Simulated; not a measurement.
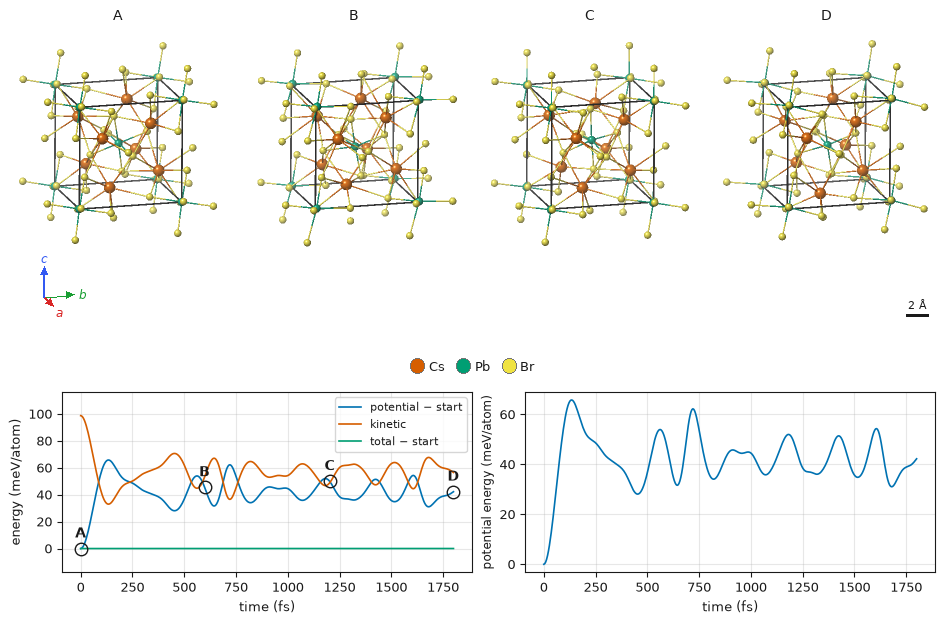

First-principles dynamics of a 22-atom cell of Cs₄PbBr₆, 1.80 ps long. It starts from the last geometry of an earlier run, with fresh velocities. Frames (A at 0 fs, B at 598 fs, C at 1.20 ps, D at 1.80 ps) and the history of the run. A ball-and-stick model of the simulation cell, seen slightly off an axis. Bonds to atoms that aren't drawn are left out.

Theory: DFT PBE, scalar-relativistic, plane waves, PAW. Settings: plane-wave cutoff 420 eV; k-point mesh 1 × 1 × 1; Fermi-Dirac smearing 0.05 eV; constant energy (NVE); velocities drawn for 800 K; time step 4.5 fs.

Input file:
```yaml
crystal:
  lattice:
    - [6.93365, 4.003145, 5.831067]
    - [-6.93365, 4.003145, 5.831067]
    - [0.0, -8.006289, 5.831067]
  atoms:
    - { symbol: Cs, position: [0.64137151, 0.85979085, 0.23975062] }
    - { symbol: Cs, position: [0.2541995, 0.63920058, 0.86924588] }
    - { symbol: Cs, position: [0.85856051, 0.256336, 0.64319285] }
    - { symbol: Cs, position: [0.36234207, 0.13533686, 0.75720565] }
    - { symbol: Cs, position: [0.74216935, 0.35649751, 0.12936531] }
    - { symbol: Cs, position: [0.14375883, 0.75363385, 0.349672] }
    - { symbol: Cs, position: [0.23740309, 0.24919987, 0.25841022] }
    - { symbol: Cs, position: [0.76801934, 0.75037617, 0.73916214] }
    - { symbol: Pb, position: [-0.0028314, 0.00034225, 6.241e-05] }
    - { symbol: Pb, position: [0.49684309, 0.50054244, 0.4984546] }
    - { symbol: Br, position: [0.05108847, 0.29731469, 0.95014213] }
    - { symbol: Br, position: [0.93707096, 0.06532259, 0.2934082] }
    - { symbol: Br, position: [0.28814186, 0.94750651, 0.07254327] }
    - { symbol: Br, position: [0.56989517, 0.20776922, 0.42211889] }
    - { symbol: Br, position: [0.20750092, 0.42661403, 0.57209271] }
    - { symbol: Br, position: [0.41464905, 0.55544871, 0.20414065] }
    - { symbol: Br, position: [0.93943806, 0.70104031, 0.05736637] }
    - { symbol: Br, position: [0.07035436, 0.94484286, 0.713794] }
    - { symbol: Br, position: [0.70533359, 0.05289715, 0.9309007] }
    - { symbol: Br, position: [0.43866123, 0.79401171, 0.58304522] }
    - { symbol: Br, position: [0.79510892, 0.570272, 0.43610365] }
    - { symbol: Br, position: [0.58527167, 0.43404786, 0.79146835] }
basis:
  ecutwfc: 420.0
kpoints:
  mp_grid: { grid: [1, 1, 1] }
hamiltonian:
  xc: pbe
scf:
  occupations: { method: fermi_dirac, width: 0.05 }
  lower_state_search: "off"
md:
  timestep: 4.5
  n_steps: 400
  ensemble: nve
  temperature: 800.0
  initial_velocities: maxwell_boltzmann
  seed: 486062
```

Launched with:
```bash
dft run input.yaml --threads 2 --pin off --max-ram 5120MiB --backend cpu --events-out ev --progress --plain --runs-dir out
```

**What do the frames and curves show?**

The mean temperature in the second half is 460 K (standard deviation 47 K). The potential energy in the second half lies on average 41.9 meV per atom above the first frame. Root-mean-square distances from the starting positions over the second half, with the common drift of all atoms taken out: Cs 0.43 Å, Br 0.42 Å, Pb 0.26 Å. That is small against the typical shortest distance between atoms in the first frame, about 3.1 Å: the atoms vibrate about their sites and the arrangement holds.

Timing: the PBE dynamics run behind this (22 atoms in its input) needed 8.6 min on 2 threads of Intel Xeon 6975P-C (Granite Rapids), with a peak memory of 0.98 GiB. The host was shared with other jobs. The program was a development build.
